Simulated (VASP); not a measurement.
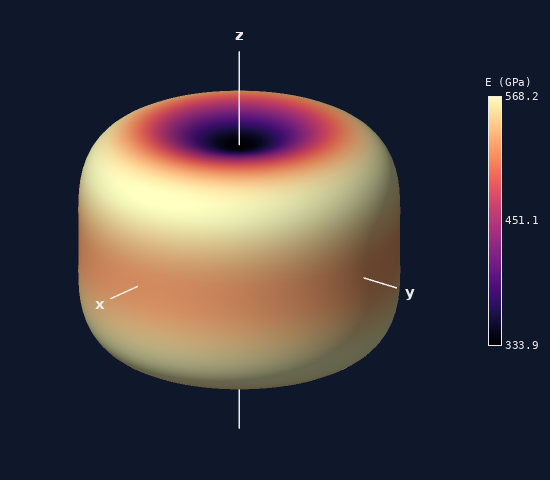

Method: plane-wave DFT, no spin polarisation; elastic constants in Voigt order on the axes of the given cell (VASP 6.6.1). Level: PBEsol.

k mesh 9×9×8; occupations Gaussian; smearing width 0.1 eV; potentials VASP PAW PBE potentials, recommended; wave cutoff 520 eV.

Structure:
```
CELL_PARAMETERS angstrom
3.09385 0.00000 0.00000
-1.54693 2.67935 0.00000
0.00000 0.00000 3.29035
ATOMIC_POSITIONS crystal
Nb 0.00000 0.00000 0.00000
B 0.33333 0.66667 0.50000
B 0.66667 0.33333 0.50000
```

Young's modulus as a surface whose radius and colour give its value in each direction for NbB₂, space group P6/mmm (No. 191).

Over all directions E runs from 334 to 568 GPa, a ratio of 1.70. E is 524 GPa along x, 524 GPa along y and 334 GPa along z, and 564 GPa along the body diagonal x + y + z. The Hill averages are K = 303 GPa and G = 214 GPa; K/G = 1.41.

Input of the run:
```
SYSTEM = NbB2
ALGO = Fast
EDIFF = 1E-8
ENCUT = 520
GGA = PS
IBRION = 6
ISIF = 3
ISMEAR = 0
KPAR = 4
LASPH = .True.
LCHARG = .False.
LREAL = .False.
LWAVE = .False.
NBANDS = 16
NELM = 80
NFREE = 2
NSW = 1
POTIM = 0.015
PREC = Accurate
SIGMA = 0.1
```

Command:
```bash
cat potpaw_PBE.64/Nb_sv/POTCAR potpaw_PBE.64/B/POTCAR > POTCAR
mpirun -np 4 vasp_std > vasp.out
```

The PBEsol single point behind this (3 atoms in its input) took 6.2 min on 4 MPI ranks of Intel Xeon Platinum 8259CL (Skylake/Cascade Lake). The host was shared, so the time is rough.
